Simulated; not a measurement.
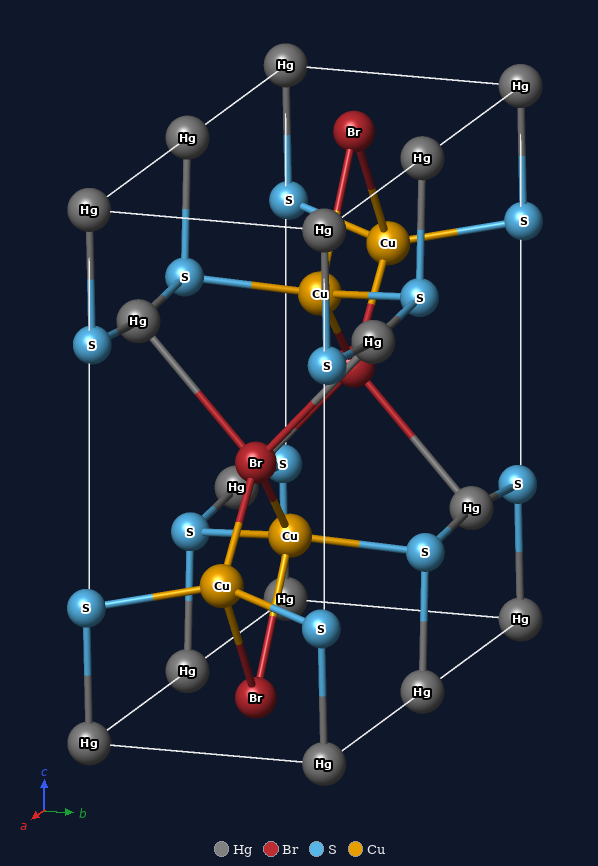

Ball-and-stick model, viewed slightly off an axis. The parallelepiped is the conventional unit cell. Cell: a = 10.13 Å, b = 4.19 Å, c = 9.29 Å, α = 90.00°, β = 90.00°, γ = 90.00°.

The geometry is that of a structure as deposited in the Crystallography Open Database, scaled to 103.6 % of the listed volume, without relaxation. It went into a calculation with the program.

State composition, symmetry and coordination.

The solid is CuHgSBr. The structure has Pmma (No. 51) symmetry and a primitive orthorhombic lattice. Cell content 4 Cu, 4 Hg, 4 S, 4 Br; Z = 4. The numbers of neighbours within bonding distance are Cu 4, Hg 2 to 4 (mean 3.0), S 4 and Br 2 to 4 (mean 3.0).

Setup: DFT, PAW plane waves, r2SCAN+U; a basis cut at 500 eV, k-points about 0.25 Å⁻¹ apart, Gaussian smearing of 0.034 eV, U_eff = 1.32 eV on Cu d, no spin polarisation.

Predict the gap.

A semiconductor at this level, with a gap of 1.19 eV on the k-mesh.

List the Bader charges.

Cu +0.54 e; Hg +0.61 e; S -0.56 e; Br -0.63 to -0.55 e.

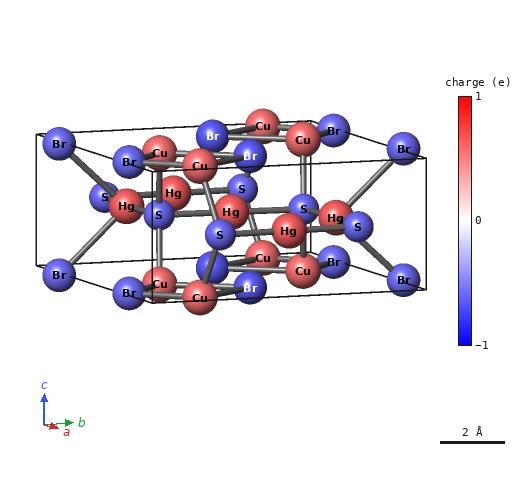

The atoms coloured by those charges. The run's cell of 16 atoms is drawn, so axes and origin can differ from the first picture.

Do the forces and the stress vanish for this geometry?

No. The largest force is 0.43 eV/Å, on S. The pressure is -1.1 GPa, so the cell would contract. The stress isn't hydrostatic: its largest component is 2.1 GPa in size.

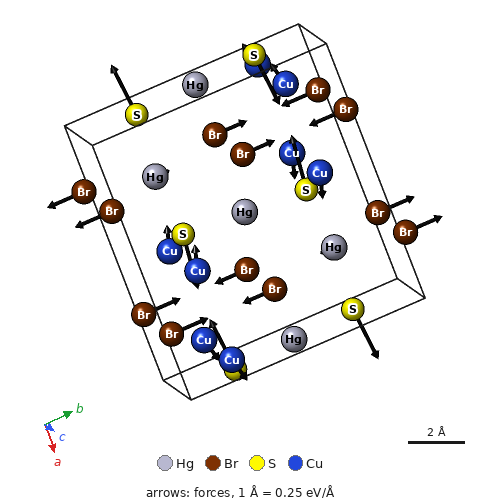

The forces as arrows. The run's cell of 16 atoms is drawn, so axes and origin can differ from the first picture.

Timing: the run behind this (16 atoms in its input) took 4.4 min on one thread (processor not recorded). The program was a development build.
